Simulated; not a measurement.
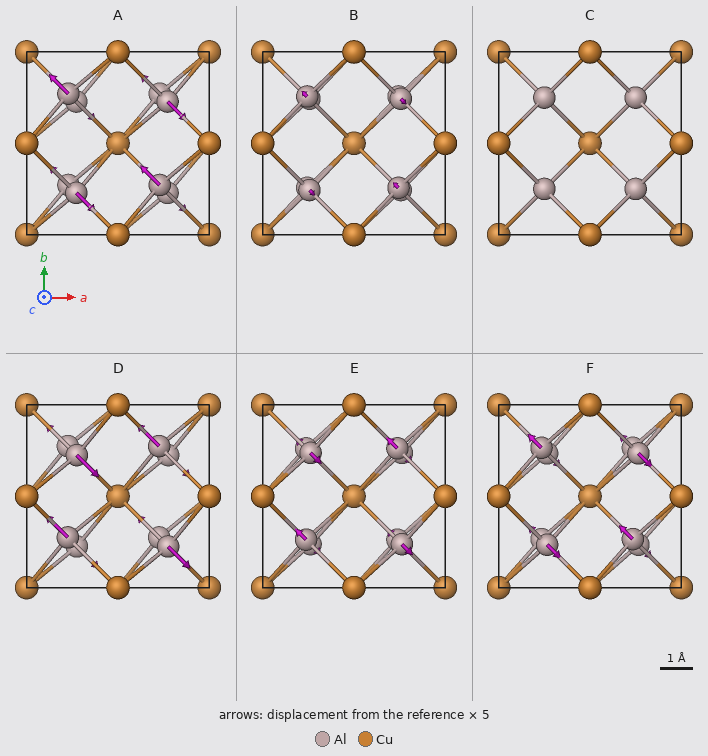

Energy scan for crystalline Al2Cu (Fm-3m), in which a normal mode at the zone centre (one arbitrary combination within a set of 3 degenerate modes) is frozen in with the cell fixed, the amplitude being the largest displacement of an atom. A ball-and-stick model of the conventional cell (4 times the calculation's cell), seen along the c axis. Purple arrows: displacements from the reference. Lengths and directions refer to the drawn axes.

All numbers below come from DFT r2SCAN, scalar-relativistic, plane waves, PAW. Set-up: plane-wave cutoff 500 eV; k-point mesh 16 × 16 × 16; occupations gaussian; smearing width 0.15 eV; no spin polarisation. Energies (free energies at the smearing named) are counted from the relaxed crystal.

**Order these geometries by energy, lowest first.**

Lowest first: C (the amplitude 0.00 Å, 0 meV/cell), B (the amplitude 0.05 Å, 21 meV/cell), E (the amplitude −0.10 Å, 84 meV/cell), F (the amplitude 0.125 Å, 132 meV/cell), A (the amplitude 0.175 Å, 261 meV/cell), D (the amplitude −0.20 Å, 343 meV/cell). Over the whole scan: the harmonic wavenumber of the mode is 291 cm⁻¹, a stable vibration. The lowest computed point lies at the amplitude 0.00 Å (0 meV/cell). The well is symmetric. At the highest point the shortest interatomic distance is 2.32 Å, against 2.48 Å in the reference.

Wall time of the runs, where recorded: r2SCAN single point (7 runs, 3 atoms), 30 to 49 s each on 1 to 2 threads; r2SCAN phonon run, 2.8 min on 2 threads. They ran on Intel Xeon Platinum 8375C (Ice Lake) or Intel Xeon at 2.7 GHz. This isn't a like-for-like benchmark. The hosts were shared, so the times are rough. The program was a development build.
